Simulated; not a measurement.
A series of calculations on BaO

### Vibrations

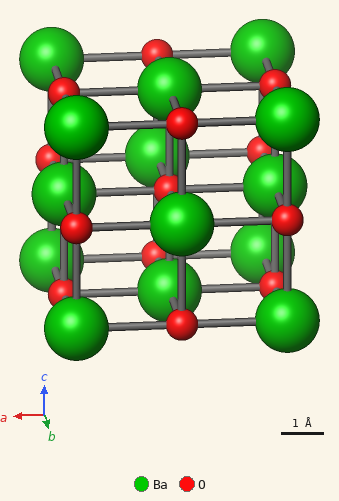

Lattice vibrations of a crystal of BaO relaxed at 25 GPa, at the zone centre. A ball-and-stick model of the conventional cell (4 times the calculation's cell), seen from a free direction. Lengths and directions refer to the drawn axes.

Method: DFT LDA, scalar-relativistic, plane waves, PAW. (plane-wave cutoff 420 eV; k-point mesh 10 × 10 × 10; occupations fixed; target pressure 25 GPa; no spin polarisation)

Frequencies are those without the non-analytic (LO–TO) term.

### Give the spectrum at this point.

The calculation's cell holds 2 atoms, so there are 3 optical modes, in 1 level. The optical modes span T₁u. No level is unstable.

| level | symmetry | frequency (cm⁻¹) | activity |
| --- | --- | --- | --- |
| 1 | T₁u | 149 | infrared-active |

The modes drawn as arrows (one member of each degenerate set):

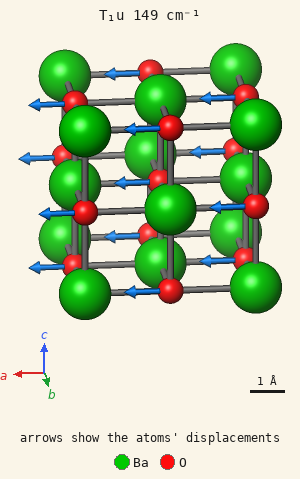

### Vibrations

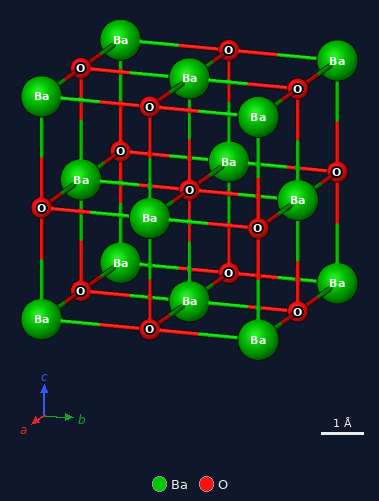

Phonons of crystalline BaO relaxed at −1 GPa, space group Fm-3m (No. 225), at the zone centre. The picture is a ball-and-stick view of the conventional cell (4 times the calculation's cell), seen slightly off an axis. Lengths and directions refer to the drawn axes.

The calculation used DFT PBEsol, scalar-relativistic, plane waves, PAW.

Input
```yaml
crystal:
  lattice:
    - [0.0, 2.7570079949, 2.7570079949]
    - [2.7570079949, 0.0, 2.7570079949]
    - [2.7570079949, 2.7570079949, 0.0]
  atoms:
    - { symbol: Ba, position: [0.0, 0.0, 0.0] }
    - { symbol: O, position: [0.5, 0.5, 0.5] }
basis:
  ecutwfc: 420
kpoints:
  mp_grid: { grid: [8, 8, 8] }
hamiltonian:
  xc: pbesol
scf:
  occupations: { method: fixed }
output:
  eigenvalues: true
phonons:
  method: dfpt
  dielectric: true
  rigid_motions: translations
  eigenvectors: true
```

Launched with:
```bash
dft run input.yaml --threads 1 --pin off --max-ram 1228MiB --backend cpu --events-out ev --progress --plain --runs-dir out
```

Frequencies are those without the non-analytic (LO–TO) term.

### Which optical modes does it have, at what frequencies, and is it stable there?

The calculation's cell holds 2 atoms, so there are 3 optical modes, in 1 level. The optical modes span T₁u. No level is unstable.

```
level  symmetry  frequency (cm⁻¹)         activity
    1       T₁u                67  infrared-active
```

The modes drawn as arrows (one member of each degenerate set):

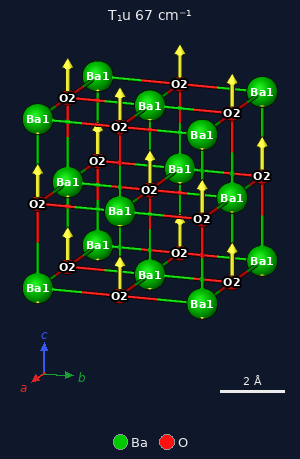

### One mode

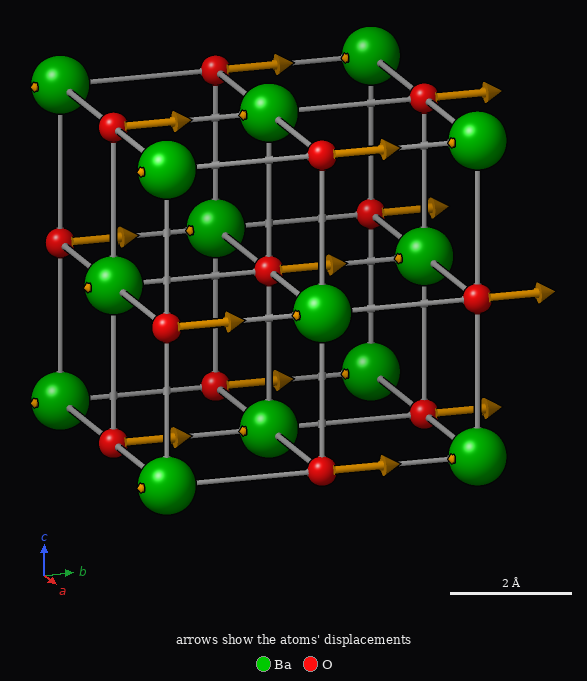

One vibrational mode of crystalline BaO relaxed at −1 GPa at the zone centre. Displacements are drawn as orange arrows; their common scale and sign are arbitrary. A ball-and-stick model of the conventional cell (4 times the calculation's cell), seen slightly off an axis. Lengths and directions refer to the drawn axes.

The calculation used DFT LDA, scalar-relativistic, plane waves, PAW. Set-up: plane-wave cutoff 420 eV; k-point mesh 8 × 8 × 8; occupations fixed; target pressure -1 GPa; no spin polarisation.

Frequencies are those without the non-analytic (LO–TO) term.

Give the symmetry, activity and frequency of this mode.

This is the T₁u mode (triply degenerate; one member of the set is drawn) at 78 cm⁻¹, the only optical level, infrared-active by symmetry. The O sublattice moves against the Ba sublattice, along b; it stretches short Ba–O bonds (2.73 Å); the kinetic energy is shared as O 90 %, Ba 10 %. Its infrared intensity is 37 (D/Å)²/amu for the set. The value is the transverse one; the longitudinal partner lies at 400 cm⁻¹.

### One mode

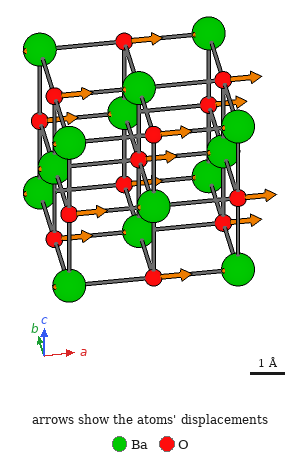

One vibrational mode of crystalline BaO relaxed at 30 GPa at the zone centre. The orange arrows give the relative displacements of the atoms. Style: ball-and-stick. Shown: the conventional cell (4 times the calculation's cell), from a free direction. Lengths and directions refer to the drawn axes.

Method: DFT PBEsol, scalar-relativistic, plane waves, PAW.

Input
```yaml
crystal:
  lattice:
    - [0.0, 2.5435900832, 2.5435900832]
    - [2.5435900832, 0.0, 2.5435900832]
    - [2.5435900832, 2.5435900832, 0.0]
  atoms:
    - { symbol: Ba, position: [0.0, 0.0, 0.0] }
    - { symbol: O, position: [0.5, 0.5, 0.5] }
basis:
  ecutwfc: 420
kpoints:
  mp_grid: { grid: [10, 10, 10] }
hamiltonian:
  xc: pbesol
scf:
  occupations: { method: fixed }
output:
  eigenvalues: true
phonons:
  method: dfpt
  dielectric: true
  rigid_motions: translations
  eigenvectors: true
```

Run as
```bash
dft run input.yaml --threads 1 --pin off --max-ram 1228MiB --backend cpu --events-out ev --progress --plain --runs-dir out
```

Frequencies are those without the non-analytic (LO–TO) term.

### Give the symmetry, activity and frequency of this mode.

This is the T₁u mode (triply degenerate; one member of the set is drawn) at 156 cm⁻¹, the only optical level, infrared-active by symmetry. The O sublattice moves against the Ba sublattice, along a; it stretches short Ba–O bonds (2.54 Å); the kinetic energy is shared as O 90 %, Ba 10 %. Its infrared intensity is 46 (D/Å)²/amu for the set. The value is the transverse one; the longitudinal partner lies at 493 cm⁻¹.

### Softest mode

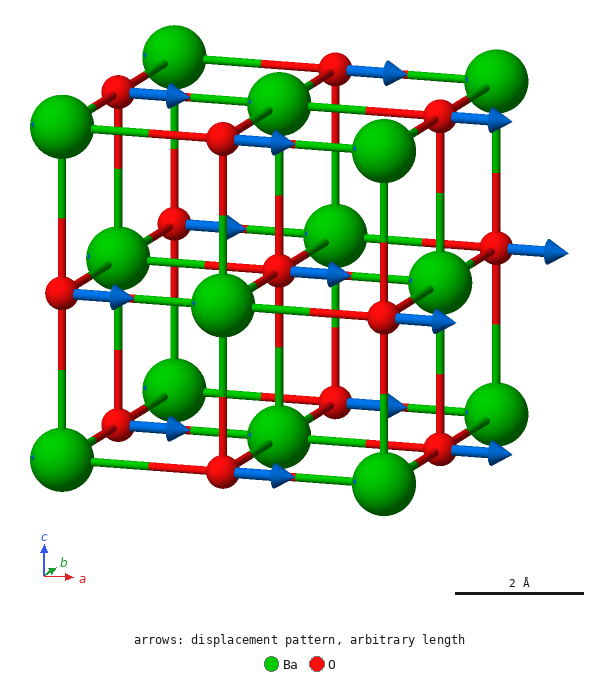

The lowest optical mode of crystalline BaO relaxed at 4 GPa, space group Fm-3m (No. 225), at the zone centre. Displacements are drawn as blue arrows; their common scale and sign are arbitrary. A ball-and-stick model of the conventional cell (4 times the calculation's cell), seen slightly off an axis. Lengths and directions refer to the drawn axes.

The calculation used DFT LDA, scalar-relativistic, plane waves, PAW.

The input:
```yaml
crystal:
  lattice:
    - [0.0, 2.6789466036, 2.6789466036]
    - [2.6789466036, 0.0, 2.6789466036]
    - [2.6789466036, 2.6789466036, 0.0]
  atoms:
    - { symbol: Ba, position: [0.0, 0.0, 0.0] }
    - { symbol: O, position: [0.5, 0.5, 0.5] }
basis:
  ecutwfc: 420
kpoints:
  mp_grid: { grid: [10, 10, 10] }
hamiltonian:
  xc: lda
scf:
  occupations: { method: fixed }
output:
  eigenvalues: true
phonons:
  method: dfpt
  dielectric: true
  rigid_motions: translations
  eigenvectors: true
```

Launched with:
```bash
dft run input.yaml --threads 1 --pin off --max-ram 1228MiB --backend cpu --events-out ev --progress --plain --runs-dir out
```

Frequencies are those without the non-analytic (LO–TO) term.

**Is the structure stable against all modes at this point?**

Yes: this softest mode has a real frequency, and so have all others here. That speaks for this wave vector alone: the rest of the zone isn't judged here. This is the T₁u mode (triply degenerate; one member of the set is drawn) at 109 cm⁻¹, the only optical level, infrared-active by symmetry. The O sublattice moves against the Ba sublattice, along a; it stretches short Ba–O bonds (2.68 Å); the kinetic energy is shared as O 90 %, Ba 10 %. Its infrared intensity is 39 (D/Å)²/amu for the set. The value is the transverse one; the longitudinal partner lies at 424 cm⁻¹.

Wall times: LDA phonon run (3 runs), 14 to 45 s each; PBEsol phonon run (2 runs), 15 to 47 s each. They ran on one thread (processor not recorded). This isn't a like-for-like benchmark. The program was a development build.
